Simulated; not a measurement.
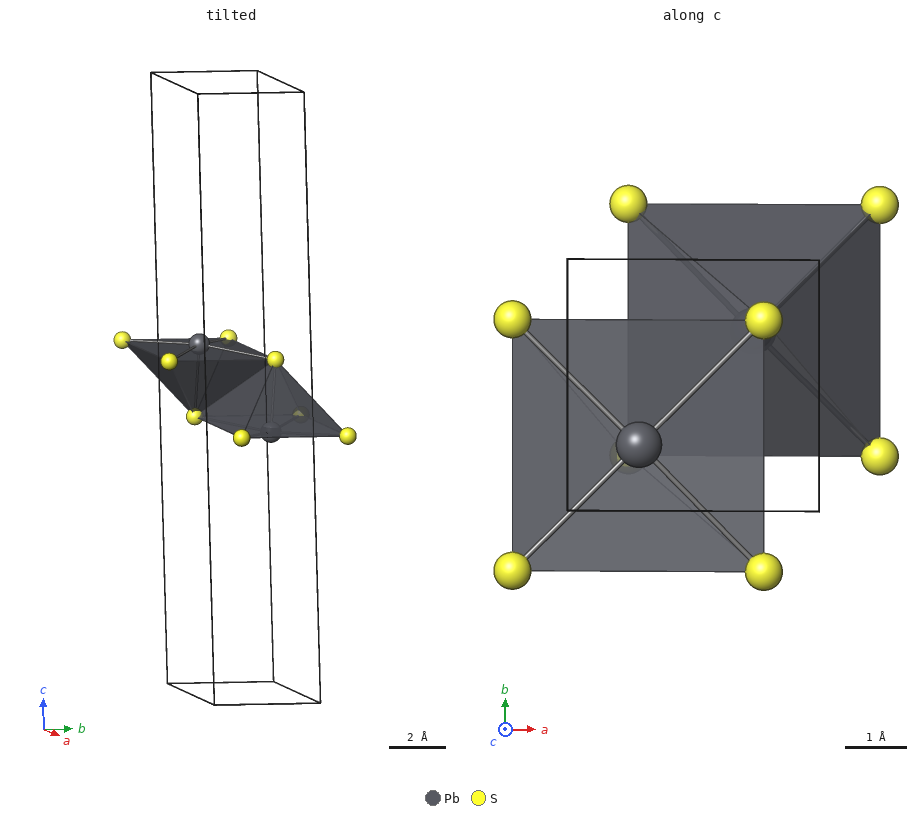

A polyhedral rendering, viewed slightly off an axis and along the c axis. The lines enclose the simulation cell; boundary atoms appear with their images. Some atoms of the next cells are drawn as well.

PbS, space group C2/m (No. 12), a = 4.193 Å, b = 4.193 Å, c = 22.259 Å, α = 93.80°, β = 93.80°, γ = 90.00°. Starting structure: a structure listed in the Materials Project. Earlier steps of the study may have refined or changed the cell and positions. It was the input of a calculation with the program.

This one geometry was computed with an electronic-structure code (DFT, plane waves, PAW) at six levels of theory: LDA, PBE0, PBE with spin-orbit coupling, PBE, r2SCAN and HSE06.

Question: How does the band gap change with the level of theory?

Answer: PBE with spin-orbit coupling: a gap of 1.32 eV, direct; LDA: a gap of 1.58 eV, indirect, though the smallest direct gap is only 10 meV larger; PBE: a gap of 1.75 eV, direct; r2SCAN: a gap of 2.10 eV, indirect, though the smallest direct gap is only 6 meV larger; HSE06: a gap of 2.35 eV, indirect, though the smallest direct gap is only 5 meV larger; PBE0: a gap of 2.93 eV, indirect, though the smallest direct gap is only 9 meV larger.

Question: Collect the results in a table.

Answer:
| level | cutoff (eV) | k-mesh of the run's cell | gap (eV) | pressure (GPa) |
| --- | --- | --- | --- | --- |
| LDA | 420 | 6×6×2 | 1.58 | -0.7 |
| PBE0 | 420 | 4×4×2 | 2.93 | 0.1 |
| PBE with spin-orbit coupling | 420 | 6×6×2 | 1.32 | 0.4 |
| PBE | 420 | 6×6×2 | 1.75 | 0.4 |
| r2SCAN | 500 | 6×6×2 | 2.10 | 0.2 |
| HSE06 | 420 | 4×4×2 | 2.35 | 0.1 |

Gaps are taken on the k-mesh, the band path or extra points of each run.

Run times: 6 timed runs behind this (inputs of 4 atoms) took 13 s to 13 min of wall time each (median 79 s), on 2 threads of Arm Neoverse V1. For example: LDA single point, 13 s; PBE band structure, 25 s; r2SCAN single point, 38 s; HSE06 single point, 13 min; PBE0 single point, 13 min. Launch command: `dft run input.yaml --threads 2 --pin off --max-ram 2211MiB --backend cpu --events-out ev --progress --plain --runs-dir out`. Each time covers all that its run computed. The hosts were shared, and the program was a development build.
